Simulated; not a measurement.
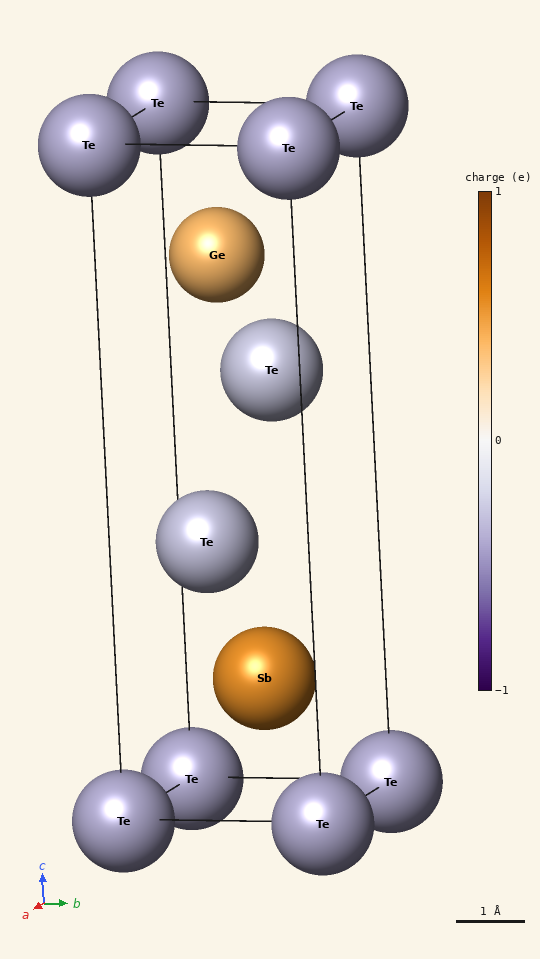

The image is a spheres-only drawing of a crystal, viewed slightly off an axis. The edges of the cell (the run's own, in a reduced setting) are marked. The atoms of this GeSbTe3 cell are coloured by their Bader charge.

The numbers come from an electronic-structure code, DFT PBE, scalar-relativistic, plane waves, PAW, using plane waves up to 420 eV, k-points about 0.15 Å⁻¹ apart, Gaussian smearing of 0.1 eV, no spin polarisation.

### Summarise the charge transfer.

Most positive: Sb; most negative: Te. Charges: about Ge +0.4 e; Sb +0.5 e; Te -0.4 to -0.3 e.

Starting structure: a structure listed in the Materials Project. Earlier steps of the study may have refined or changed the cell and positions. It went into a calculation with the program.
